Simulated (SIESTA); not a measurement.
**FeS2: 7 runs along one coordinate**

System: FeS2 (Pnnm, 6 atoms in the cell).
Method: Kohn-Sham DFT of a periodic cell, PBE, PseudoDojo 0.4 standard, converted to PSML, spin-polarised (SIESTA 5.4.2).

The 7 runs differ only in the geometry, by an even scaling of the cell at fixed fractional positions. The structure derives from an entry of the Crystallography Open Database.

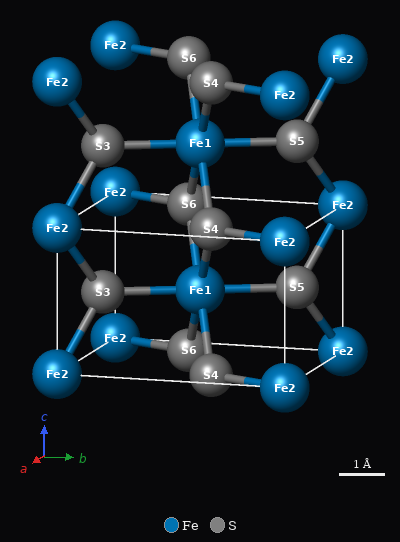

Figure 1. The structure of run 4 (ball-and-stick view of the cell of the calculation, repeated 1 × 1 × 2, seen slightly off an axis; atoms are numbered from 1 in the order of the input).

### Input of run 4
```
SystemName                      Marcasite
SystemLabel                     FeS2
NumberOfSpecies                 2
NumberOfAtoms                   6
%block ChemicalSpeciesLabel
  1  26 Fe
  2  16 S
%endblock ChemicalSpeciesLabel

LatticeConstant                 1.0 Ang
%block LatticeVectors
     4.4400000000     0.0000000000     0.0000000000
     0.0000000000     5.3900000000     0.0000000000
     0.0000000000     0.0000000000     3.3700000000
%endblock LatticeVectors
AtomicCoordinatesFormat         Fractional
%block AtomicCoordinatesAndAtomicSpecies
     0.5000000000     0.5000000000     0.5000000000  1  Fe
     0.0000000000     0.0000000000     0.0000000000  1  Fe
     0.7030000000     0.1250000000     0.5000000000  2  S
     0.7970000000     0.6250000000     0.0000000000  2  S
     0.2970000000     0.8750000000     0.5000000000  2  S
     0.2030000000     0.3750000000     0.0000000000  2  S
%endblock AtomicCoordinatesAndAtomicSpecies

%block kgrid.MonkhorstPack
    6   0   0  0.0
    0   5   0  0.0
    0   0   8  0.0
%endblock kgrid.MonkhorstPack
XC.Functional                   GGA
XC.Authors                      PBE
PAO.BasisSize                   DZP
PAO.EnergyShift                 0.003 Ry
Mesh.Cutoff                     800 Ry
Spin                            polarized
%block DM.InitSpin
    1   3.000
    2   3.000
    3   0.000
    4   0.000
    5   0.000
    6   0.000
%endblock DM.InitSpin
OccupationFunction              FD
ElectronicTemperature           0.05 eV
MaxSCFIterations                200
SCF.MustConverge                false
SCF.Mixer.Method                Pulay
SCF.Mixer.Weight                0.1
SCF.Mixer.History               10
SCF.DM.Tolerance                5.0e-05
SCF.H.Tolerance                 1.0e-03 eV
WriteForces                     true
Charge.Mulliken                 end
Charge.Hirshfeld                end
Charge.Voronoi                  end
SaveRho                         true
SaveElectrostaticPotential      true
%block PAO.Basis
  Fe 5
  n=3 0 2
    2.625 0.000
  n=4 0 2
    7.565 0.000
  n=3 1 2
    2.937 0.000
  n=4 1 1
    7.565
  n=3 2 2
    4.859 0.000
%endblock PAO.Basis
```

Command:
```bash
siesta FeS2.fdf > FeS2.out 2>&1
```

Run 3 has the same physical settings and fractional positions; its lattice vectors (Å) are:
```
   4.410200    0.000000    0.000000
   0.000000    5.353824    0.000000
   0.000000    0.000000    3.347382
```

### Results, with one run withheld

```csv
run,volume per atom (Å³),"free energy per atom, from the lowest run given (meV)",pressure (GPa),gap on the mesh (eV)
1,12.635,48.90,15.40,1.07
2,12.904,26.85,10.94,1.01
3,13.173,?,?,?
4,13.442,3.13,3.47,0.88
5,13.710,0.00,0.29,0.82
6,13.979,1.99,−2.55,0.77
7,14.248,8.43,−5.12,0.72
```

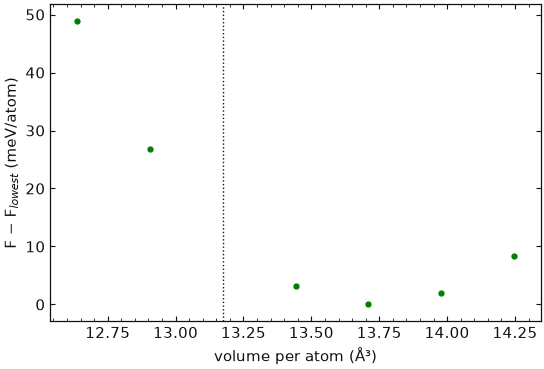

Figure 2. Free energy per atom of the runs given; the dotted line marks run 3.

Fit the runs given and predict run 3.

A cubic polynomial in V^(−2/3) (the Birch–Murnaghan form), fitted to the 6 runs given, misses them by at most 0.03 meV per atom. With x = V^(−2/3) − 0.17667 Å⁻², it reads F = 2.609 + 2249 x + 4.8743e+05 x² + 8.3915e+05 x³ (meV per atom). At run 3 it gives 11.84 meV per atom, and the run itself gives 11.85. The slope of the fit gives a pressure −dF/dV of 7.00 GPa there, and the run prints 7.02 GPa. The fit has its minimum at 13.736 Å³ per atom, where V d²F/dV² gives 152 GPa. Cell shape and fractional positions are held, so this is the stiffness under even scaling; the relaxed bulk modulus wasn't computed. The gap on the mesh goes, without turning, from 1.07 eV in run 1 to 0.72 eV in run 7; run 3 has 0.94 eV. These are gaps of this functional on this mesh, which can miss the band edges; they aren't the measured gap.

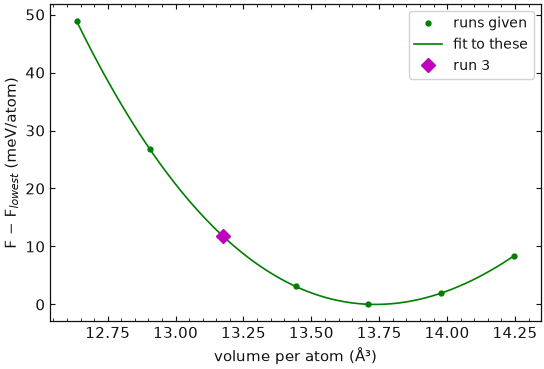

Figure 3. The fit and the withheld run.

### Some lines of the output (run 3)
```
[...]
outcell: Cell volume (Ang**3)        :     79.0365
stepf: Fermi-Dirac step function
siesta: Etot    =     -8017.282719
siesta: FreeEng =     -8017.320065
        iscf     Eharris(eV)        E_KS(eV)     FreeEng(eV)     dDmax    Ef(eV) dHmax(eV)
siesta: E_KS(eV) =            -8023.9502
siesta: E_KS - E_eggbox =     -8023.9502
siesta: Etot    =     -8023.950200
siesta: FreeEng =     -8023.950213
siesta:         Fermi =      -4.554423
siesta: Cell volume =         79.036502 Ang**3
    Orbital volume contribution        =           4.158874 eV
```

Notes: Points of doubt noted for this run: mulliken charges of long orbitals. Semilocal DFT without U tends to delocalise the d electrons of such compounds and to underestimate the gap. With a small basis of atomic orbitals these values can differ much from converged plane-wave results.

Cost: 7 timed runs behind this (PBE single point; inputs of 6 atoms) needed 4.5 to 5 min of wall time each (median 4.7 min), on one thread of Arm Neoverse V1. The hosts were shared with other jobs, which can slow a run.
